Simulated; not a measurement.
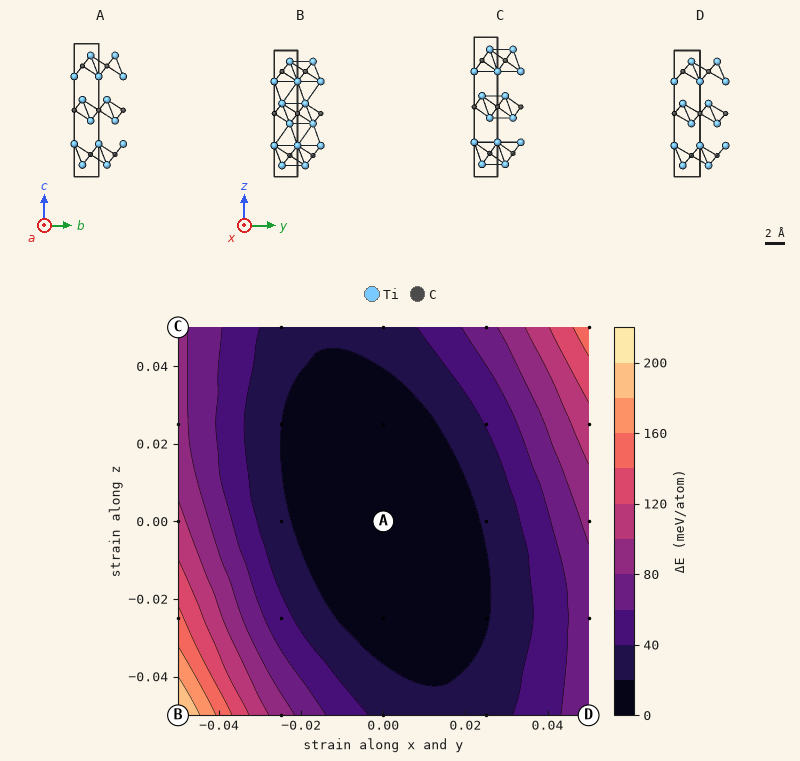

Energy scan for a crystal of Ti₂C (R-3m), in which the cell is strained equally along x and y and separately along z, with the atoms kept at their fractional coordinates. x, y and z are the Cartesian axes of the input. The map is interpolated between the computed points (dots). The lettered frames are marked on it. A ball-and-stick model of the conventional cell (3 times the calculation's cell), repeated 2 × 2 × 1 with one cell outlined, seen along the a axis. Lengths and directions refer to the drawn axes.

Method: DFT PBEsol, scalar-relativistic, plane waves, PAW. (plane-wave cutoff 420 eV; k-point mesh 18 × 18 × 18; occupations gaussian; smearing width 0.15 eV; no spin polarisation). Energies (free energies at the smearing named) are counted from the relaxed crystal.

### Where is the lowest point of the map, and what else does it tell?

In pairs of (strain along x and y; strain along z): the lowest computed point lies at (0.000, 0.000) (0.0 meV/atom), the highest at (−0.050, −0.050) (206.2 meV/atom). The valley is tilted: raising the in-plane strain is made harder by raising the strain along z. Over the ranges scanned the energy rises more along the first axis, the in-plane strain. The pressure runs from −21.3 GPa at (0.050, 0.050) to 40.9 GPa at (−0.050, −0.050). The frames lie at A (0.000, 0.000): 0.0 meV/atom, B (−0.050, −0.050): 206.2 meV/atom, C (−0.050, 0.050): 85.1 meV/atom, D (0.050, −0.050): 71.5 meV/atom.

Time and hardware: 24 of the runs behind this (PBEsol single point; inputs of 3 atoms) took 8.5 to 14 s of wall time each (median 10 s), on 2 threads of Arm Neoverse V2. Launch command: `dft run input.yaml --threads 2 --pin off --max-ram 5120MiB --backend cpu --events-out ev --progress --plain --runs-dir out`. The hosts were shared with other jobs. The program was a development build.
